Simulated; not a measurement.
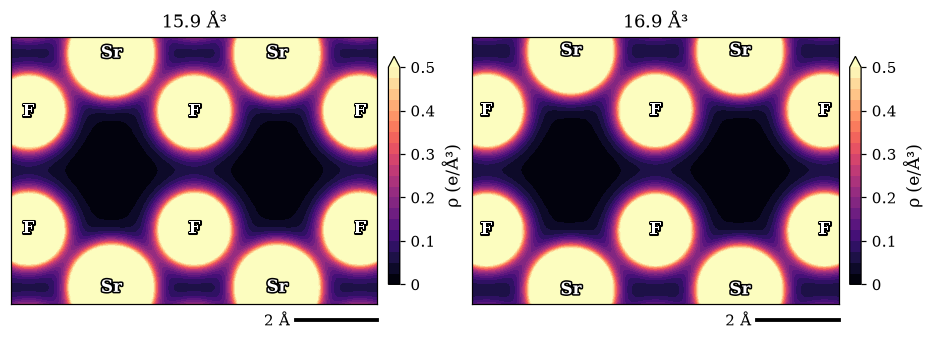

SrF2. The valence electron density of cells scaled evenly to different volumes (given per atom above each panel), on the (011̄) plane of each (indices in the axes of the cell below), at one length scale and on one colour scale.

All numbers below come from an electronic-structure code Kohn-Sham DFT of a periodic cell, r2SCAN with D4, built-in PAW.

The density is the valence pseudo-density of a PAW calculation; it isn't the true density close to the nuclei.

The largest cell:

```xyz
3
Lattice="0.0000 2.9380 2.9380 2.9380 0.0000 2.9380 2.9380 2.9380 0.0000" Properties=species:S:1:pos:R:3 pbc="T T T"
Sr    0.0000    0.0000    0.0000
F     4.4069    4.4069    4.4069
F     1.4690    1.4690    1.4690
```

| volume (Å³/atom) | Sr–F contact in the plane (Å) | ρ at its midpoint (e/Å³) | pressure (GPa) | gap on the mesh (eV) | 
| --- | --- | --- | --- | --- |
| 15.93 | 2.494 | 0.227 | 0.8 | 7.69 | 
| 16.58 | 2.528 | ? | ? | ? | 
| 16.91 | 2.544 | 0.200 | −3.3 | 7.36 | 

Q: What values belong in the row with question marks?

A: Over the known rows ln ρ falls by 2.53 per Å of Sr–F distance (the line through the two), which gives 0.208 e/Å³ at 2.528 Å; the calculation gives 0.209 e/Å³. For the pressure, a straight line in volume between the neighbouring rows gives −1.9 GPa; the calculation gives −2.1. For the gap on the mesh, a straight line in volume between the neighbouring rows gives 7.47 eV; the calculation gives 7.47.

Timing: 3 timed runs behind this (r2SCAN+D4 single point; inputs of 3 atoms) took 2.1 s of wall time each, on 2 threads of Arm Neoverse V2. Launch command: `dft run input.yaml --threads 2 --pin off --max-ram 5120MiB --backend cpu --events-out ev --progress --plain --runs-dir out`. The hosts were shared, so the times are rough. The program was a development build.
